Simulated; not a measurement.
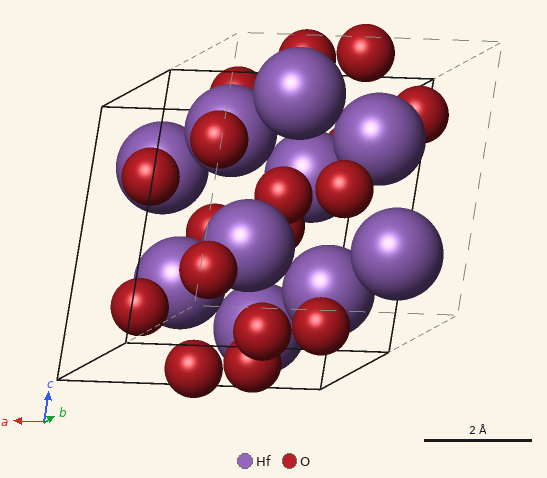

View from a general direction, drawn as a spheres-only model. The simulation cell (solid box) is repeated to 1×2×1 cells.

The input file of the run:
```yaml
crystal:
  lattice:
    - [5.1138648531, 0.0, 0.0047590261]
    - [0.0, 5.1814079143, 0.0]
    - [-0.8746903931, 0.0, 5.2222785671]
  atoms:
    - { symbol: Hf, position: [0.2761892212, 0.4581828149, 0.7081931631] }
    - { symbol: Hf, position: [0.7238107788, 0.9581828149, 0.7918068369] }
    - { symbol: Hf, position: [0.7238107788, 0.5418171851, 0.2918068369] }
    - { symbol: Hf, position: [0.2761892212, 0.0418171851, 0.2081931631] }
    - { symbol: O, position: [0.4479259156, 0.7423207018, 0.9785125421] }
    - { symbol: O, position: [0.5520740844, 0.2423207018, 0.5214874579] }
    - { symbol: O, position: [0.5520740844, 0.2576792982, 0.0214874579] }
    - { symbol: O, position: [0.4479259156, 0.7576792982, 0.4785125421] }
    - { symbol: O, position: [0.0701456268, 0.3338701126, 0.3439483467] }
    - { symbol: O, position: [0.9298543732, 0.8338701126, 0.1560516533] }
    - { symbol: O, position: [0.9298543732, 0.6661298874, 0.6560516533] }
    - { symbol: O, position: [0.0701456268, 0.1661298874, 0.8439483467] }
kpoints:
  mp_grid: { grid: [6, 6, 6] }
  band_path:
    path:
      - [0.0, 0.0, 0.0]
      - [0.0, 0.5, 0.0]
      - [0.0, 0.5, 0.5]
      - [0.0, 0.0, 0.5]
      - [-0.5, 0.0, 0.5]
      - [-0.5, 0.5, 0.5]
      - [-0.5, 0.5, 0.0]
      - [-0.5, 0.0, 0.0]
    npoints: 1
hamiltonian:
  xc: r2scan
scf:
  occupations: { method: fixed }
  n_extra_bands: 7
output:
  forces: true
  stress: true
  eigenvalues: true
```

Method used: DFT, r2SCAN, plane waves, PAW. It ran with plane waves to 500 eV, a 6×6×6 grid in reciprocal space, no spin polarisation.

> Metal or not?

An insulator at this level, with a gap of 4.60 eV, indirect; the smallest direct gap is 4.68 eV.

> How far is the cell from zero pressure?

The computed pressure is 0.0 GPa, close to zero.

The model was built from a structure listed in the Materials Project. Earlier steps of the study, as a rule a relaxation of our own, may have changed the cell and positions, so they can lie some per cent off the listed ones. An electronic-structure calculation with the program was run on it.

The r2SCAN single point behind this (12 atoms in its input) took 14 s on one NVIDIA H100 GPU, with 2 threads of AMD EPYC 7R13 (Zen 3). The host was shared, and the program was a development build.
